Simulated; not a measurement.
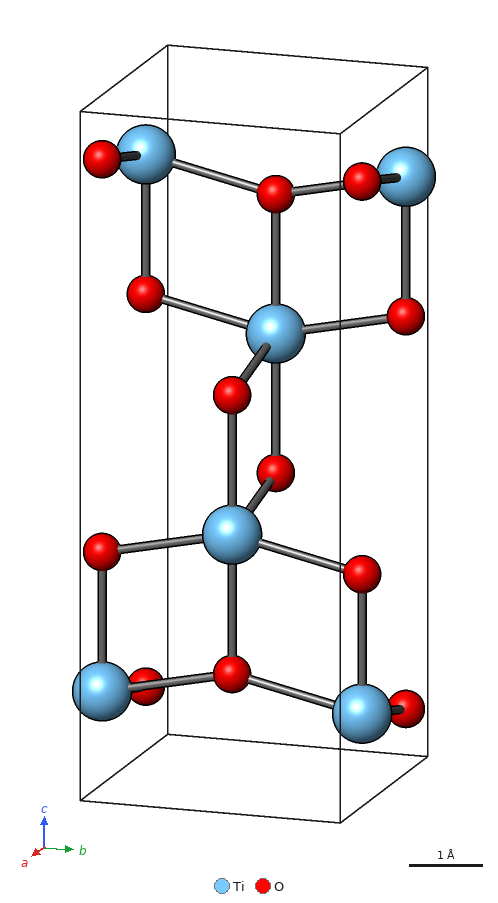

A ball-and-stick rendering, viewed slightly off an axis. Lines trace the edges of the conventional unit cell.

TiO2, space group Pmma (No. 51), a = 3.77 Å, b = 3.77 Å, c = 9.80 Å, α = 90.00°, β = 90.00°, γ = 90.00°.

Calculation details: unnamed code, DFT PBEsol, scalar-relativistic, plane waves, PAW; a basis cut at 420 eV, k-points about 0.24 Å⁻¹ apart, Gaussian smearing of 0.05 eV, no spin polarisation.

Question: What is the band gap, if any?

Answer: A semiconductor at this level, with a gap of 1.93 eV on the k-mesh (the true edges may lie between mesh points, so the gap can be somewhat smaller).

Question: Would the cell expand or shrink if it could?

Answer: The computed pressure is -4.3 GPa (stretched: it would shrink). The stress isn't hydrostatic: its largest component is 7.1 GPa in size.

The structure comes from a structure as deposited in the Crystallography Open Database. The crystal was then opened or pressed together across a cut. It went into a calculation with the program.

At this level of theory the run's own cell isn't at rest (stretched, at -4 GPa and forces up to 1.0 eV/Å), so its distances can differ from those at equilibrium, the more so the softer the solid.

Run time: a run of the PBEsol single point behind this (12 atoms in its input) took 9.7 s of wall time on 2 threads of Intel Xeon Platinum 8259CL (Skylake/Cascade Lake), with a peak memory of 0.6 GiB. Launch command: `dft run input.yaml --threads 2 --pin off --max-ram 5120MiB --backend cpu --events-out ev --progress --plain --runs-dir out`. The host was shared, so the time is rough. The program was a development build.
